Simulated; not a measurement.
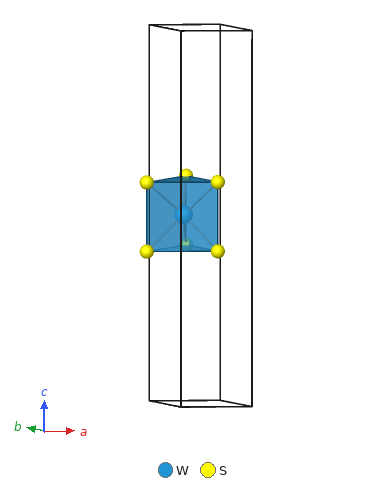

Structure drawing (polyhedral), viewed from the side at a slight tilt. The simulation cell is outlined; an atom on or near a face, edge or corner is repeated at each equivalent position. A few atoms beyond the faces are included.

WS2, a = 3.19 Å, b = 3.03 Å, c = 16.95 Å, α = 90.00°, β = 90.00°, γ = 115.09°.

The numbers come from an electronic-structure code, DFT r2SCAN, scalar-relativistic, plane waves, PAW, using wavefunction cutoff 500 eV, 12×12×2 k-mesh, Gaussian smearing of 0.05 eV, no spin polarisation.

**Predict the gap.**

A semiconductor at this level, with a gap of 1.88 eV on the k-mesh (the true edges may lie between mesh points, so the gap can be somewhat smaller).

The cell started as a structure listed in the Materials Project. The cell was then strained or its atoms displaced on purpose. A calculation with the program used it as input.

At this level of theory the run's own cell isn't at rest (force components up to 0.8 eV/Å), so its distances can differ from those at equilibrium, the more so the softer the solid.

The r2SCAN single point behind this (3 atoms in its input) took 2.8 min of wall time on one thread of Intel Xeon at 2.5 GHz (Skylake/Cascade Lake), with a peak memory of 0.88 GiB. The host was shared, so the time is rough. The program was a development build.
